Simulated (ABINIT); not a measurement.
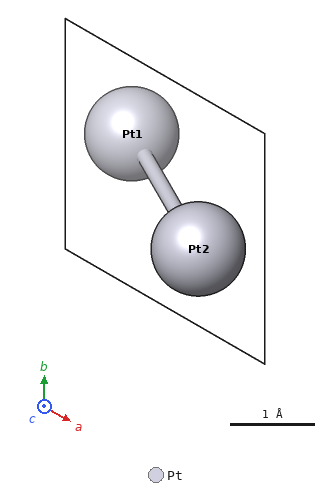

Fig. 1: The structure as given in the input (ball-and-stick view of the cell of the calculation, along the c axis; atoms are numbered from 1 in the order of the input). An atom can appear more than once, as a periodic image.

**Single-point calculation of Pt**

- system: Pt (2 atoms in the cell)
- method: Kohn-Sham DFT of a periodic cell, PBE, PseudoDojo NC SR PBE v0.5 stringent, no spin polarisation (ABINIT 10.8.3)

The structure derives from a Materials Project entry.

**The input**
```
# Pseudopotentials
pp_dirpath "./"
pseudos "Pt.upf"

# Structure
acell 3*1.0 Angstrom
rprim
     2.7606656158     0.0000000000     0.0000000000
    -1.3803328079     2.3908065546     0.0000000000
     0.0000000000     0.0000000000     4.7921340000
ntypat 1
znucl 78
natom 2
typat 1 1
xcart
    -0.0000000003     3.0119797369     2.2639552031
     2.6084509680     1.5059898682     6.7918656094

# Plane-wave basis
ecut 42.0

# k points
kptopt 1
ngkpt 2 2 1
nshiftk 1
shiftk 0.0 0.0 0.0

# Exchange and correlation
ixc 11

# Bands and occupations
nband 22
occopt 7
tsmear 0.1 eV

# SCF cycle
nstep 100
tolvrs 1.0e-10

# Output
iomode 3
prtwf 0
prtden 0
prteig 0
prtebands 0
enunit 1
prtvol 2
```

Machine: 1 thread of AMD EPYC (Zen 5), 16 GiB of memory available, shared host.

Run as:
```bash
abinit run.abi > log 2>&1
```

**Output**
```
.Version 10.8.3 of ABINIT
 Symmetries : space group P6_3/m m c (#194); Bravais hP (primitive hexag.)
================================================================================
 Values of the parameters that define the memory need of the present run
     intxc =       0    ionmov =       0      iscf =       7    lmnmax =       8
     lnmax =       8     mgfft =      54  mpssoang =       4    mqgrid =    3001
     natom =       2  nloc_mem =       1    nspden =       1   nspinor =       1
    nsppol =       1      nsym =      24    n1xccc =    2501    ntypat =       1
    occopt =       7   xclevel =       2
       mpw =        1415          nfft =       55296          nkpt =           2
================================================================================
================================================================================

--------------------------------------------------------------------------------
------------- Echo of variables that govern the present computation ------------
--------------------------------------------------------------------------------
 -outvars: echo values of preprocessed input variables --------
            acell      1.8897261259E+00  1.8897261259E+00  1.8897261259E+00 Bohr
              amu      1.95080000E+02
             ecut      4.20000000E+01 Hartree
           enunit           1
              ixc          11
         kptrlatt        2    0    0      0    2    0      0    0    1
          kptrlen      9.05582082E+00
            natom           2
            nband          22
            ngfft          32      32      54
             nkpt           2
            nstep         100
             nsym          24
           ntypat           1
           occopt           7
           prtden           0
        prtebands           0
           prteig           0
           prtvol           2
            prtwf           0
            rprim      2.7606656158E+00  0.0000000000E+00  0.0000000000E+00
                      -1.3803328079E+00  2.3908065546E+00  0.0000000000E+00
                       0.0000000000E+00  0.0000000000E+00  4.7921340000E+00
          spgroup         194
           tolvrs      1.00000000E-10
           tsmear      3.67493222E-03 Hartree
            typat      1  1
           xangst     -4.8585869831E-10  1.5938710356E+00  1.1980334984E+00
                       1.3803328074E+00  7.9693551737E-01  3.5941004984E+00
            xcart     -9.1813987569E-10  3.0119797373E+00  2.2639552016E+00
                       2.6084509686E+00  1.5059898678E+00  6.7918656109E+00
             xred      3.3333333298E-01  6.6666666632E-01  2.4999999966E-01
                       6.6666666632E-01  3.3333333299E-01  7.4999999966E-01
            znucl       78.00000

================================================================================

 chkinp: Checking input parameters for consistency.

================================================================================
== DATASET  1 ==================================================================

--- !DatasetInfo
iteration_state: {dtset: 1, }
dimensions: {natom: 2, nkpt: 2, mband: 22, nsppol: 1, nspinor: 1, nspden: 1, mpw: 1415, }
cutoff_energies: {ecut:  42.0, pawecutdg:  -1.0, }
electrons: {nelect:   3.60000000E+01, charge:   0.00000000E+00, occopt:   7.00000000E+00, tsmear:   3.67493222E-03, }
meta: {optdriver: 0, ionmov: 0, optcell: 0, iscf: 7, paral_kgb: 0, }
...

 Exchange-correlation functional for the present dataset will be:
  GGA: Perdew-Burke-Ernzerhof functional - ixc=11
  J.P.Perdew, K.Burke, M.Ernzerhof, PRL 77, 3865 (1996)

 Real(R)+Recip(G) space primitive vectors, cartesian coordinates (Bohr,Bohr^-1):
 R(1)=  5.2169019  0.0000000  0.0000000  G(1)=  0.1916846  0.1106692  0.0000000
 R(2)= -2.6084510  4.5179696  0.0000000  G(2)=  0.0000000  0.2213384  0.0000000
 R(3)=  0.0000000  0.0000000  9.0558208  G(3)=  0.0000000  0.0000000  0.1104262
 Unit cell volume ucvol=  2.1344393E+02 bohr^3
 Angles (23,13,12)=  9.00000000E+01  9.00000000E+01  1.20000000E+02 degrees

 getcut: wavevector=  0.0000  0.0000  0.0000  ngfft=  32  32  54
         ecut(hartree)=     42.000   => boxcut(ratio)=   2.04398

--- Pseudopotential description ------------------------------------------------
- pspini: atom type   1  psp file is ./Pt.upf
12 -101130 3 -1 1374                          pspcod,pspxc,lmax,lloc,mmax
     nproj     2     2     2     2

   1.91088531E+03                                ecore*ucvol(ha*bohr**3)
--------------------------------------------------------------------------------

================================================================================

--- !BeginCycle
iteration_state: {dtset: 1, }
solver: {iscf: 7, nstep: 100, nline: 4, wfoptalg: 0, }
tolerances: {tolvrs: 1.00E-10, }
...

     iter   Etot(hartree)      deltaE(h)  residm     vres2
 ETOT  1  -260.87439626189    -2.609E+02 1.084E-01 1.093E+02
 ETOT  2  -261.05209542762    -1.777E-01 4.682E-03 4.369E+01
 ETOT  3  -261.06334084199    -1.125E-02 2.169E-03 3.008E-01
 ETOT  4  -261.06341941015    -7.857E-05 2.240E-04 5.649E-03
 ETOT  5  -261.06342061408    -1.204E-06 7.112E-04 3.178E-04
 ETOT  6  -261.06342072385    -1.098E-07 9.760E-05 2.209E-06
 ETOT  7  -261.06342072421    -3.595E-10 3.302E-04 1.343E-08
 ETOT  8  -261.06342072421    -3.581E-12 4.336E-05 2.406E-10
 ETOT  9  -261.06342072421     1.876E-12 1.452E-04 6.651E-13

 At SCF step    9       vres2   =  6.65E-13 < tolvrs=  1.00E-10 =>converged.

 Cartesian components of stress tensor (hartree/bohr^3)
  sigma(1 1)= -1.14218742E-03  sigma(3 2)=  0.00000000E+00
  sigma(2 2)= -1.14218741E-03  sigma(3 1)=  0.00000000E+00
  sigma(3 3)= -7.29973647E-05  sigma(2 1)=  0.00000000E+00

--- !ResultsGS
iteration_state: {dtset: 1, }
comment   : Summary of ground state results
lattice_vectors:
- [  5.2169019,   0.0000000,   0.0000000, ]
- [ -2.6084510,   4.5179696,   0.0000000, ]
- [  0.0000000,   0.0000000,   9.0558208, ]
lattice_lengths: [   5.21690,    5.21690,    9.05582, ]
lattice_angles: [ 90.000,  90.000, 120.000, ] # degrees, (23, 13, 12)
lattice_volume:   2.1344393E+02
convergence: {deltae:  1.876E-12, res2:  6.651E-13, residm:  1.452E-04, diffor: null, }
etotal    :  -2.61063421E+02
entropy   :   0.00000000E+00
fermie    :   5.80578480E-01
cartesian_stress_tensor: # hartree/bohr^3
- [ -1.14218742E-03,   0.00000000E+00,   0.00000000E+00, ]
- [  0.00000000E+00,  -1.14218741E-03,   0.00000000E+00, ]
- [  0.00000000E+00,   0.00000000E+00,  -7.29973647E-05, ]
pressure_GPa:   2.3119E+01
xred      :
- [  3.3333E-01,   6.6667E-01,   2.5000E-01, Pt]
- [  6.6667E-01,   3.3333E-01,   7.5000E-01, Pt]
cartesian_forces: # hartree/bohr
- [ -5.16138746E-29,  -8.93978531E-29,  -2.90369742E-31, ]
- [  5.16138746E-29,   8.93978531E-29,   2.90369742E-31, ]
force_length_stats: {min:   1.03228158E-28, max:   1.03228158E-28, mean:   1.03228158E-28, }
...

 Integrated electronic density in atomic spheres:
 ------------------------------------------------
 Atom  Sphere_radius  Integrated_density
    1        2.00000         14.52025658
    2        2.00000         14.52025658
================================================================================

 ----iterations are completed or convergence reached----

 Mean square residual over all n,k,spin=   33.003E-07; max=  14.517E-05
   0.0000  0.0000  0.0000    1  4.03209E-08 kpt; spin; max resid(k); each band:
  4.26E-16 4.70E-16 1.49E-17 1.49E-17 3.14E-17 1.78E-17 1.78E-17 1.65E-18
  4.98E-16 9.41E-16 7.72E-16 1.97E-17 1.97E-17 2.13E-17 2.85E-17 6.30E-18
  3.33E-18 4.11E-17 2.22E-18 2.27E-18 9.37E-16 4.03E-08
   0.5000  0.0000  0.0000    1  1.45169E-04 kpt; spin; max resid(k); each band:
  4.73E-16 4.64E-16 5.65E-17 1.12E-16 1.94E-17 2.18E-17 1.02E-17 1.71E-18
  2.31E-16 2.35E-16 5.56E-17 3.36E-17 5.60E-18 9.27E-16 8.69E-16 1.19E-16
  2.41E-16 7.86E-16 9.13E-15 2.19E-14 5.39E-09 1.45E-04
 reduced coordinates (array xred) for    2 atoms
       0.333333332985      0.666666666321      0.249999999660
       0.666666666318      0.333333332988      0.749999999660
 rms dE/dt=  2.1986E-28; max dE/dt=  2.6926E-28; dE/dt below (all hartree)
    1       0.000000000000      0.000000000000      0.000000000000
    2      -0.000000000000     -0.000000000000     -0.000000000000

 cartesian coordinates (angstrom) at end:
    1     -0.00000000048586     1.59387103557470     1.19803349837252
    2      1.38033280741414     0.79693551737470     3.59410049837253

 cartesian forces (hartree/bohr) at end:
    1     -0.00000000000000    -0.00000000000000    -0.00000000000000
    2      0.00000000000000     0.00000000000000     0.00000000000000
 frms,max,avg= 5.9598805E-29 8.9397853E-29   0.000E+00  0.000E+00  0.000E+00 h/b

 cartesian forces (eV/Angstrom) at end:
    1     -0.00000000000000    -0.00000000000000    -0.00000000000000
    2      0.00000000000000     0.00000000000000     0.00000000000000
 frms,max,avg= 3.0646938E-27 4.5970224E-27   0.000E+00  0.000E+00  0.000E+00 e/A
 length scales=  1.889726125908  1.889726125908  1.889726125908 bohr
              =  1.000000000000  1.000000000000  1.000000000000 angstroms
 Fermi (or HOMO) energy (eV) =  15.79835   Average Vxc (eV)= -14.18333
 Eigenvalues (   eV  ) for nkpt=   2  k points:
 kpt#   1, nband= 22, wtk=  0.25000, kpt=  0.0000  0.0000  0.0000 (reduced coord)
 -82.81992  -82.80115  -36.93945  -36.93945  -36.92638  -36.90019  -36.90019  -36.59952
   5.61880    8.13187   11.58135   11.86112   11.86112   12.22120   12.22120   13.83631
  13.83631   14.78825   15.40617   15.40617   20.26008   30.21053
 kpt#   2, nband= 22, wtk=  0.75000, kpt=  0.5000  0.0000  0.0000 (reduced coord)
 -82.78952  -82.78333  -37.32600  -37.28343  -37.04746  -36.98319  -36.76780  -36.66151
   8.83961    8.96286    9.90318   12.22201   12.50970   12.62046   12.91323   15.62237
  15.62944   15.82594   17.59727   19.00166   22.47012   24.39656
 Total charge density [el/Bohr^3]
)     Maximum=    1.4384E+00  at reduced coord.    0.8125    0.4063    0.7963
)Next maximum=    1.4384E+00  at reduced coord.    0.4063    0.8125    0.2963
)     Minimum=    2.1286E-02  at reduced coord.    0.0000    0.0000    0.0000
)Next minimum=    2.1286E-02  at reduced coord.    0.0000    0.0000    0.5000
   Integrated=    3.6000E+01

--- !EnergyTerms
iteration_state     : {dtset: 1, }
comment             : Components of total free energy in Hartree
kinetic             :  7.49614941172200E+01
hartree             :  3.99250908180888E+01
xc                  : -4.75906572494686E+01
Ewald energy        : -1.97174474215671E+02
psp_core            :  8.95263386282771E+00
local_psp           : -1.56101155862821E+02
non_local_psp       :  1.59652488332387E+01
internal            : -2.61061819696586E+02
'-kT*entropy'       : -1.60102762246086E-03
total_energy        : -2.61063420724208E+02
total_energy_eV     : -7.10389757602347E+03
band_energy         : -1.94675789548638E+01
...

 Cartesian components of stress tensor (hartree/bohr^3)
  sigma(1 1)= -1.14218742E-03  sigma(3 2)=  0.00000000E+00
  sigma(2 2)= -1.14218741E-03  sigma(3 1)=  0.00000000E+00
  sigma(3 3)= -7.29973647E-05  sigma(2 1)=  0.00000000E+00

-Cartesian components of stress tensor (GPa)         [Pressure=  2.3119E+01 GPa]
- sigma(1 1)= -3.36043140E+01  sigma(3 2)=  0.00000000E+00
- sigma(2 2)= -3.36043139E+01  sigma(3 1)=  0.00000000E+00
- sigma(3 3)= -2.14765662E+00  sigma(2 1)=  0.00000000E+00

== END DATASET(S) ==============================================================
================================================================================

 -outvars: echo values of variables after computation  --------
            acell      1.8897261259E+00  1.8897261259E+00  1.8897261259E+00 Bohr
           etotal     -2.6106342072E+02
            fcart     -5.1613874568E-29 -8.9397853128E-29 -2.9036974156E-31
                       5.1613874568E-29  8.9397853128E-29  2.9036974156E-31
            rprim      2.7606656158E+00  0.0000000000E+00  0.0000000000E+00
                      -1.3803328079E+00  2.3908065546E+00  0.0000000000E+00
                       0.0000000000E+00  0.0000000000E+00  4.7921340000E+00
           strten     -1.1421874159E-03 -1.1421874146E-03 -7.2997364698E-05
                       0.0000000000E+00  0.0000000000E+00  0.0000000000E+00
           xangst     -4.8585869831E-10  1.5938710356E+00  1.1980334984E+00
                       1.3803328074E+00  7.9693551737E-01  3.5941004984E+00
             xred      3.3333333298E-01  6.6666666632E-01  2.4999999966E-01
                       6.6666666632E-01  3.3333333299E-01  7.4999999966E-01
 Calculation completed.
```

**Key numbers**

- outcome: converged
- space group (tolerance 0.01 Å): P6₃/mmc (194)
- electrons treated: 36
- free energy: −7103.8976 eV
- Fermi energy: 15.798 eV
- gap on the k-point mesh: none (metallic)
- pressure: 23.12 GPa
- largest force (length of the vector): under 0.001 eV/Å
- wall time: 1.8 s
- peak memory: 0.07 GiB

**Notes**

Spin–orbit coupling is left out, which matters for Pt. The k-point mesh may be coarse for a cell of this size, so the results may not be converged.
